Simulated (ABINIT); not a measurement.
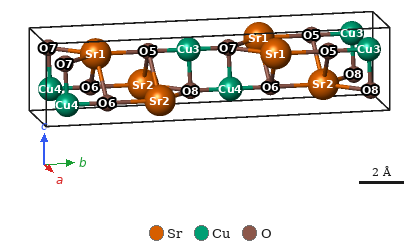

**Figure 1.** The input geometry (ball-and-stick view of the cell 2 times as large as that of the calculation, set on its symmetry axes, seen slightly off an axis; atoms are numbered from 1 in the order of the input).

**SrCuO₂: single-point calculation (part 1 of 2)**

System: SrCuO₂ (Cmcm, 8 atoms in the cell).
Method: Kohn-Sham DFT of a periodic cell, PBE, JTH PAW PBE v2.0, no spin polarisation (ABINIT 10.8.3).

The structure derives from an entry of the Crystallography Open Database.

Input file:
```
# Pseudopotentials
pp_dirpath "./"
pseudos "Sr.GGA_PBE-JTH.xml, Cu.GGA_PBE-JTH.xml, O.GGA_PBE-JTH.xml"

# Structure
acell 8.3553452125 8.3553452125 3.921 Angstrom
rprim
     0.2133364876    -0.9769787833     0.0000000000
     0.2133364876     0.9769787833     0.0000000000
     0.0000000000     0.0000000000     1.0000000000
ntypat 3
znucl 38 29 8
natom 8
typat 1 1 2 2 3 3 3 3
xred
     0.3314000000     0.6686000000     0.7500000000
     0.6686000000     0.3314000000     0.2500000000
     0.0610000000     0.9390000000     0.7500000000
     0.9390000000     0.0610000000     0.2500000000
     0.1780000000     0.8220000000     0.7500000000
     0.8220000000     0.1780000000     0.2500000000
     0.9450000000     0.0550000000     0.7500000000
     0.0550000000     0.9450000000     0.2500000000
chkprim 0
chksymtnons 0
tolsym 1.0e-6

# Plane-wave basis
ecut 625.861884 eV
pawecutdg 45.0

# k points
kptopt 1
ngkpt 3 3 3
nshiftk 1
shiftk 0.0 0.0 0.0

# Exchange and correlation
ixc 11

# Bands and occupations
nband 50
occopt 3
tsmear 0.05 eV

# SCF cycle
nstep 100
tolvrs 1.0e-9

# Output
iomode 3
prtwf 0
prtden 0
prteig 0
prtebands 0
```

Command:
```bash
abinit run.abi > log 2>&1
```

Log:
```
.Version 10.8.3 of ABINIT
 Symmetries : space group Cm c m (# 63); Bravais oC (1-face-center ortho.)
================================================================================
 Values of the parameters that define the memory need of the present run
     intxc =       0    ionmov =       0      iscf =      17    lmnmax =      18
     lnmax =       6     mgfft =      72  mpssoang =       3    mqgrid =    3001
     natom =       8  nloc_mem =       2    nspden =       1   nspinor =       1
    nsppol =       1      nsym =       8    n1xccc =       1    ntypat =       3
    occopt =       3   xclevel =       2
       mpw =        4068          nfft =      165888          nkpt =           8
 PAW method is used; the additional fine FFT grid is defined by:
   mgfftf=        96    nfftf =    442368
================================================================================
================================================================================

--------------------------------------------------------------------------------
------------- Echo of variables that govern the present computation ------------
--------------------------------------------------------------------------------
 -outvars: echo values of preprocessed input variables --------
            acell      1.5789314139E+01  1.5789314139E+01  7.4096161397E+00 Bohr
              amu      8.76200000E+01  6.35460000E+01  1.59994000E+01
          chkprim           0
      chksymtnons           0
             ecut      2.30000000E+01 Hartree
              ixc          11
         kptrlatt        3    0    0      0    3    0      0    0    3
          kptrlen      2.02106209E+01
            natom           8
            nband          50
            ngfft          72      72      32
          ngfftdg          96      96      48
             nkpt           8
            nstep         100
             nsym           8
           ntypat           3
           occopt           3
        pawecutdg      4.50000000E+01 Hartree
         pawxcdev           0
           prtden           0
        prtebands           0
           prteig           0
            prtwf           0
            rprim      2.1333648760E-01 -9.7697878330E-01  0.0000000000E+00
                       2.1333648760E-01  9.7697878330E-01  0.0000000000E+00
                       0.0000000000E+00  0.0000000000E+00  1.0000000000E+00
          spgroup          63
           tolsym      1.00000000E-06
           tolvrs      1.00000000E-09
           tsmear      1.83746611E-03 Hartree
            typat      1  1  2  2  3  3  3  3
           useylm           1
           xangst      1.7825000003E+00  2.7525619139E+00  2.9407500000E+00
                       1.7825000003E+00 -2.7525619139E+00  9.8025000000E-01
                       1.7825000003E+00  7.1671096098E+00  2.9407500000E+00
                       1.7825000003E+00 -7.1671096098E+00  9.8025000000E-01
                       1.7825000003E+00  5.2569687798E+00  2.9407500000E+00
                       1.7825000003E+00 -5.2569687798E+00  9.8025000000E-01
                       1.7825000003E+00 -7.2650655498E+00  2.9407500000E+00
                       1.7825000003E+00  7.2650655498E+00  9.8025000000E-01
            xcart      3.3684368200E+00  5.2015881619E+00  5.5572121048E+00
                       3.3684368200E+00 -5.2015881619E+00  1.8524040349E+00
                       3.3684368200E+00  1.3543874277E+01  5.5572121048E+00
                       3.3684368200E+00 -1.3543874277E+01  1.8524040349E+00
                       3.3684368200E+00  9.9342312464E+00  5.5572121048E+00
                       3.3684368200E+00 -9.9342312464E+00  1.8524040349E+00
                       3.3684368200E+00 -1.3728984176E+01  5.5572121048E+00
                       3.3684368200E+00  1.3728984176E+01  1.8524040349E+00
             xred      3.3140000000E-01  6.6860000000E-01  7.5000000000E-01
                       6.6860000000E-01  3.3140000000E-01  2.5000000000E-01
                       6.1000000000E-02  9.3900000000E-01  7.5000000000E-01
                       9.3900000000E-01  6.1000000000E-02  2.5000000000E-01
                       1.7800000000E-01  8.2200000000E-01  7.5000000000E-01
                       8.2200000000E-01  1.7800000000E-01  2.5000000000E-01
                       9.4500000000E-01  5.5000000000E-02  7.5000000000E-01
                       5.5000000000E-02  9.4500000000E-01  2.5000000000E-01
            znucl       38.00000   29.00000    8.00000

================================================================================

 chkinp: Checking input parameters for consistency.

================================================================================
== DATASET  1 ==================================================================

--- !DatasetInfo
iteration_state: {dtset: 1, }
dimensions: {natom: 8, nkpt: 8, mband: 50, nsppol: 1, nspinor: 1, nspden: 1, mpw: 4068, }
cutoff_energies: {ecut:  23.0, pawecutdg:  45.0, }
electrons: {nelect:   8.20000000E+01, charge:   0.00000000E+00, occopt:   3.00000000E+00, tsmear:   1.83746611E-03, }
meta: {optdriver: 0, ionmov: 0, optcell: 0, iscf: 17, paral_kgb: 0, }
...

 Exchange-correlation functional for the present dataset will be:
  GGA: Perdew-Burke-Ernzerhof functional - ixc=11
  J.P.Perdew, K.Burke, M.Ernzerhof, PRL 77, 3865 (1996)

 Real(R)+Recip(G) space primitive vectors, cartesian coordinates (Bohr,Bohr^-1):
 R(1)=  3.3684368-15.4258249  0.0000000  G(1)=  0.1484368 -0.0324132  0.0000000
 R(2)=  3.3684368 15.4258249  0.0000000  G(2)=  0.1484368  0.0324132  0.0000000
 R(3)=  0.0000000  0.0000000  7.4096161  G(3)=  0.0000000  0.0000000  0.1349598
 Unit cell volume ucvol=  7.7002089E+02 bohr^3
 Angles (23,13,12)=  9.00000000E+01  9.00000000E+01  1.55364098E+02 degrees

 Coarse grid specifications (used for wave-functions):

 getcut: wavevector=  0.0000  0.0000  0.0000  ngfft=  72  72  32
         ecut(hartree)=     23.000   => boxcut(ratio)=   2.00044

 Fine grid specifications (used for densities):

 getcut: wavevector=  0.0000  0.0000  0.0000  ngfft=  96  96  48
         ecut(hartree)=     45.000   => boxcut(ratio)=   2.01377

--- Pseudopotential description ------------------------------------------------
- pspini: atom type   1  psp file is ./Sr.GGA_PBE-JTH.xml
 Pseudopotential format is: paw10
 basis_size (lnmax)=  6 (lmn_size= 18), orbitals=   0   0   1   1   2   2
 Spheres core radius: rc_sph= 2.20669967
 Shapefunction is SIN type: shapef(r)=[sin(pi*r/rshp)/(pi*r/rshp)]**2
 Radius for shape functions =  1.70850426
 Compensation charge density is not taken into account in XC energy/potential

- pspini: atom type   2  psp file is ./Cu.GGA_PBE-JTH.xml
 Pseudopotential format is: paw10
 basis_size (lnmax)=  6 (lmn_size= 18), orbitals=   0   0   1   1   2   2
 Spheres core radius: rc_sph= 2.00090475
 Shapefunction is SIN type: shapef(r)=[sin(pi*r/rshp)/(pi*r/rshp)]**2
 Radius for shape functions =  1.80603571
 Compensation charge density is not taken into account in XC energy/potential

- pspini: atom type   3  psp file is ./O.GGA_PBE-JTH.xml
 Pseudopotential format is: paw10
 basis_size (lnmax)=  4 (lmn_size=  8), orbitals=   0   0   1   1
 Spheres core radius: rc_sph= 1.41465230
 Shapefunction is SIN type: shapef(r)=[sin(pi*r/rshp)/(pi*r/rshp)]**2
 Radius for shape functions =  1.20231231
 Compensation charge density is not taken into account in XC energy/potential

   1.14332296E+04                                ecore*ucvol(ha*bohr**3)
--------------------------------------------------------------------------------

================================================================================

--- !BeginCycle
iteration_state: {dtset: 1, }
solver: {iscf: 17, nstep: 100, nline: 4, wfoptalg: 10, }
tolerances: {tolvrs: 1.00E-09, }
...

     iter   Etot(hartree)      deltaE(h)  residm     nres2
 ETOT  1  -519.36418238314    -5.194E+02 3.615E+01 3.373E+02
 ETOT  2  -523.67529124843    -4.311E+00 4.379E-02 5.400E+02
 ETOT  3  -522.77317385414     9.021E-01 1.498E-01 2.593E+01
 ETOT  4  -522.81473946157    -4.157E-02 5.617E-02 9.623E+00
 ETOT  5  -522.80208464009     1.265E-02 1.006E-02 2.634E+00
 ETOT  6  -522.80228555812    -2.009E-04 9.743E-03 2.277E+00
 ETOT  7  -522.80131864262     9.669E-04 2.742E-03 7.290E-01
 ETOT  8  -522.80119395559     1.247E-04 2.921E-03 9.981E-02
 ETOT  9  -522.80114991944     4.404E-05 7.513E-04 8.165E-03
 ETOT 10  -522.80115389187    -3.972E-06 6.814E-04 3.496E-03
 ETOT 11  -522.80115259757     1.294E-06 4.329E-04 1.754E-04
 ETOT 12  -522.80115351170    -9.141E-07 5.187E-04 2.173E-04
 ETOT 13  -522.80115334776     1.639E-07 2.763E-04 4.293E-05
 ETOT 14  -522.80115333449     1.327E-08 5.770E-04 8.159E-06
 ETOT 15  -522.80115334008    -5.595E-09 2.985E-04 7.792E-07
 ETOT 16  -522.80115334021    -1.302E-10 5.862E-04 8.538E-07
 ETOT 17  -522.80115333971     5.001E-10 2.872E-04 8.824E-07
 ETOT 18  -522.80115333892     7.931E-10 5.269E-04 9.577E-08
 ETOT 19  -522.80115333891     8.640E-12 2.444E-04 1.493E-08
 ETOT 20  -522.80115333889     2.069E-11 4.226E-04 1.938E-09
 ETOT 21  -522.80115333888     1.432E-11 1.874E-04 8.328E-10

 At SCF step   21       nres2   =  8.33E-10 < tolvrs=  1.00E-09 =>converged.

 Cartesian components of stress tensor (hartree/bohr^3)
  sigma(1 1)= -7.06621284E-05  sigma(3 2)=  0.00000000E+00
  sigma(2 2)= -9.87068497E-05  sigma(3 1)=  0.00000000E+00
  sigma(3 3)= -1.09782018E-04  sigma(2 1)=  0.00000000E+00
```

The PBE single point behind this (8 atoms in its input) took 3.1 min on one thread of Arm Neoverse V2. The host was shared with other jobs, which can slow a run.
